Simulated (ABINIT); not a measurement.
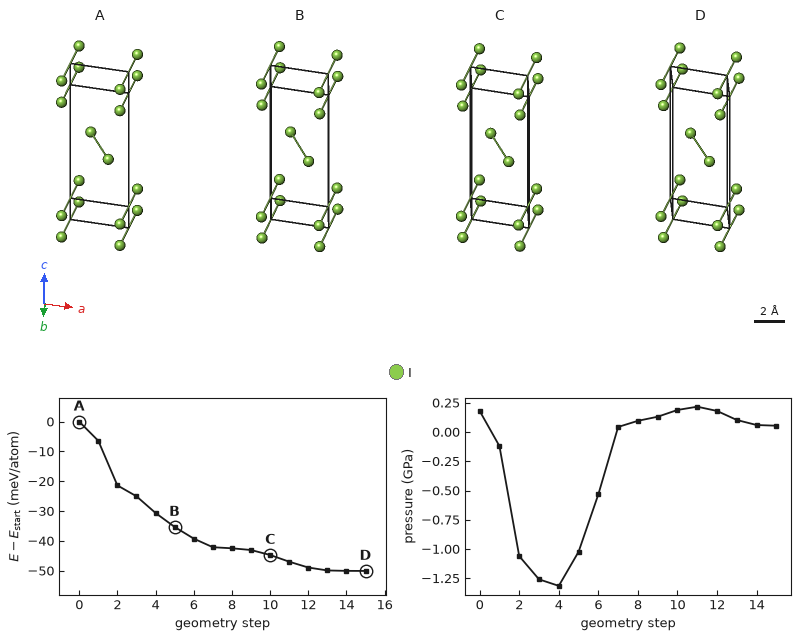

Frames of a relaxation of a crystal of I (set up in Cmce), marked on the history of the run. Style: ball-and-stick. Shown: the cell of the calculation, from a free direction.

The run lets cell and atoms move.

All numbers below come from ABINIT 10.8.3, Kohn-Sham DFT of a periodic cell, PBEsol, PseudoDojo NC SR PBEsol v0.4.1 standard.

Input
```
# Pseudopotentials
pp_dirpath "./"
pseudos "I.upf"

# Structure
acell 3*1.0
rprim
     6.8692206034    -4.5259318630     0.0000000000
     6.8692206034     4.5259318630     0.0000000000
     0.0000000000     0.0000000000    18.5069194180
ntypat 1
znucl 53
natom 4
typat 1 1 1 1
chkprim 0
chksymtnons 0
tolsym 1.0e-6
xred
   0.6493000000   0.3507000000   0.3844000000
   0.1493000000   0.8507000000   0.1156000000
   0.3507000000   0.6493000000   0.6156000000
   0.8507000000   0.1493000000   0.8844000000

# Plane-wave basis
ecut 35.0
ecutsm 0.5

# k points
kptopt 1
ngkpt 5 5 2
nshiftk 1
shiftk 0.0 0.0 0.0

# Exchange and correlation
ixc -116133

# Bands and occupations
nband 18
occopt 3
tsmear 0.05 eV

# SCF cycle
nstep 80
tolvrs 1.0e-12

# Output
iomode 3
prteig 0
prtebands 0
prtwf 0
prtden 0

# Relaxation
ionmov 2
optcell 2
ntime 50
tolmxf 2.0e-5
dilatmx 1.08
```

Run as
```bash
abinit run.abi > log 2>&1
```

Q: Describe the path.

A: The run was cut off at its time limit before the relaxation converged, so the last structure is only a point on the way. Over 15 geometry steps the energy falls by 50.1 meV per atom. The largest force component goes from 0.74 to 0.027 eV/Å. The pressure goes from 0.18 to 0.05 GPa. The largest moves relative to the cell, 0.13 Å, are those of I atoms. The volume changes by −8.0 %, with a = b 4.353 → 4.307 Å (−1.1 %), c 9.793 → 9.585 Å (−2.1 %), γ 66.8° → 62.0°. Among the contacts that change: I–I 2.678 → 2.818 Å. The space group stays Cmce (No. 64). The run took 25 min on 1 thread of Intel(R) Xeon(R) 6975P-C (Granite Rapids), with other jobs on the host, peak memory 0.21 GiB. From step 0 to 5: I atoms move most (0.11 Å), volume −3.7 %, energy −35.3 meV per atom. From step 5 to 10: I atoms move most (0.03 Å), volume −2.8 %, energy −9.4 meV per atom. From step 10 to 15: I atoms move most (0.06 Å), volume −1.7 %, energy −5.4 meV per atom.

Limits of the set-up: without a dispersion correction the spacing of layers or molecules that only dispersion holds together is unreliable.
